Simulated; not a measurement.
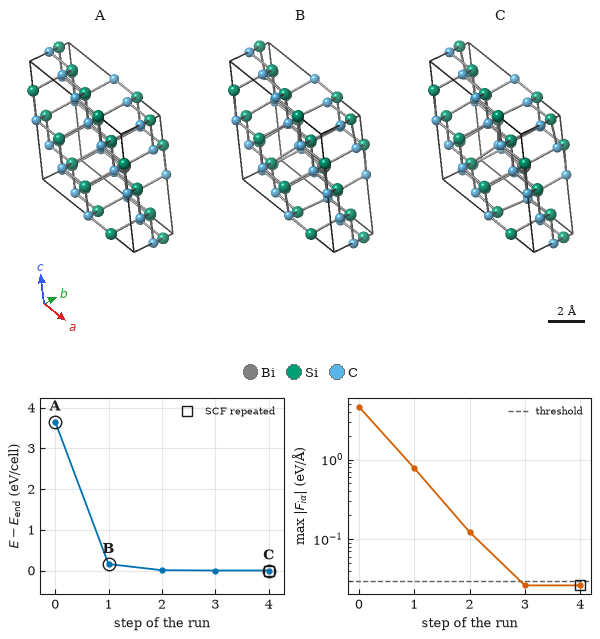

Frames of a relaxation of a defect cell of composition Si15BiC16, marked on the history of the run. Style: ball-and-stick. Shown: the cell of the calculation (origin shifted), slightly off an axis.

Computed with DFT PBE, scalar-relativistic, plane waves, PAW.

The input:
```yaml
crystal:
  lattice:
    - [-4.3797259396, -4.3797259396, 4.3797259396]
    - [4.3797259396, -4.3797259396, -4.3797259396]
    - [4.3797259396, 4.3797259396, 4.3797259396]
  atoms:
    - { symbol: Bi, position: [0.25, 0.75, 0.25], spin: 0.2 }
    - { symbol: Si, position: [0.0, 0.75, 0.5] }
    - { symbol: Si, position: [0.5, 0.5, 0.25] }
    - { symbol: Si, position: [0.25, 0.5, 0.5] }
    - { symbol: Si, position: [0.0, 0.5, 0.75] }
    - { symbol: Si, position: [0.75, 0.75, 0.75] }
    - { symbol: Si, position: [0.5, 0.75, 0.0] }
    - { symbol: Si, position: [0.0, 0.0, 0.25] }
    - { symbol: Si, position: [0.75, 0.25, 0.25] }
    - { symbol: Si, position: [0.5, 0.25, 0.5] }
    - { symbol: Si, position: [0.25, 0.25, 0.75] }
    - { symbol: Si, position: [0.0, 0.25, 0.0] }
    - { symbol: Si, position: [0.75, 0.5, 0.0] }
    - { symbol: Si, position: [0.75, 0.0, 0.5] }
    - { symbol: Si, position: [0.5, 0.0, 0.75] }
    - { symbol: Si, position: [0.25, 0.0, 0.0] }
    - { symbol: C, position: [0.25, 0.5, 0.25], spin: 0.2 }
    - { symbol: C, position: [0.0, 0.5, 0.5] }
    - { symbol: C, position: [0.5, 0.25, 0.25] }
    - { symbol: C, position: [0.25, 0.25, 0.5] }
    - { symbol: C, position: [0.0, 0.25, 0.75] }
    - { symbol: C, position: [0.75, 0.5, 0.75] }
    - { symbol: C, position: [0.5, 0.5, 0.0] }
    - { symbol: C, position: [1.0, 0.75, 0.25], spin: 0.2 }
    - { symbol: C, position: [0.75, 0.0, 0.25] }
    - { symbol: C, position: [0.5, 0.0, 0.5], spin: 0.2 }
    - { symbol: C, position: [0.25, 0.0, 0.75] }
    - { symbol: C, position: [0.0, 0.0, 0.0] }
    - { symbol: C, position: [0.75, 0.25, 0.0] }
    - { symbol: C, position: [0.75, 0.75, 0.5] }
    - { symbol: C, position: [0.5, 0.75, 0.75] }
    - { symbol: C, position: [0.25, 0.75, 0.0], spin: 0.2 }
  host:
    lattice:
      - [0.0, 2.1898629698, 2.1898629698]
      - [2.1898629698, 0.0, 2.1898629698]
      - [2.1898629698, 2.1898629698, 0.0]
    atoms:
      - { symbol: Si, position: [0.25, 0.25, 0.25] }
      - { symbol: C, position: [0.0, 0.0, 0.0] }
basis:
  ecutwfc: 420
  xc_grid: 2
kpoints:
  mp_grid: { grid: [2, 2, 2], shift: [0.5, 0.5, 0.5] }
hamiltonian:
  xc: pbe
scf:
  occupations: { method: gaussian, width: 0.02 }
  lower_state_search: "off"
output:
  forces: true
  stress: false
  eigenvalues: true
  populations: true
  charged_corrections:
    defect_position: [0.25, 0.75, 0.25]
    epsilon: [[10.3875, 0.0, 0.0], [0.0, 10.3875, 0.0], [0.0, 0.0, 10.3875]]
magnetization:
  spin_polarized: true
relax:
  adjacent_minimum: "off"
  f_tol: 0.03
  max_steps: 40
```

Launched with:
```bash
dft run input.yaml --threads 8 --pin off --max-ram 16384MiB --backend cpu --events-out ev --progress --plain --runs-dir out
```

### What happens along the run?

After 3 accepted moves (4 points after the start) the energy has fallen by 3.657 eV per cell of the calculation. The largest force component goes from 4.6 to 0.026 eV/Å. 1 step only repeated the SCF at the same geometry. The largest moves, 0.25 Å, are those of C17, C24, C26 and C32. C24 goes along −a. Largest moves by element: C 0.25 Å, Si 0.06 Å. Bi stays in place. The lattice vectors keep their values. Near-neighbour distances that change, for instance: Bi1–C17 1.896 → 2.149 Å, Si10–C22 1.896 → 1.873 Å, Si10–C26 1.896 → 1.875 Å. Among the angles between lasting bonds that change: C26–Si15–C29 109.5° → 102.5°, Bi1–C24–Si2 109.5° → 103.3°, Si2–C24–Si8 109.5° → 114.9°. Cost: 16 s on 8 threads of Arm Neoverse V1, on a shared host, peak memory 0.91 GiB. From step 0 to 1: C atoms move most (0.20 Å), energy −3.499 eV per cell of the calculation. From step 1 to 4: C atoms move most (0.06 Å), energy −0.158 eV per cell of the calculation.

```
step  E − E(0), meV/atom  largest force component, eV/Å                         note
   0                0.00                         4.6057                             
   1             -109.35                         0.7803                             
   2             -114.06                         0.1230                             
   3             -114.29                         0.0262                             
   4             -114.29                         0.0263  same geometry, SCF repeated
```

Limits of the set-up: the k-point mesh may be coarse for a cell with partly filled bands; the periodic images lie only 7.6 Å apart, so the values are limited by the cell's size.
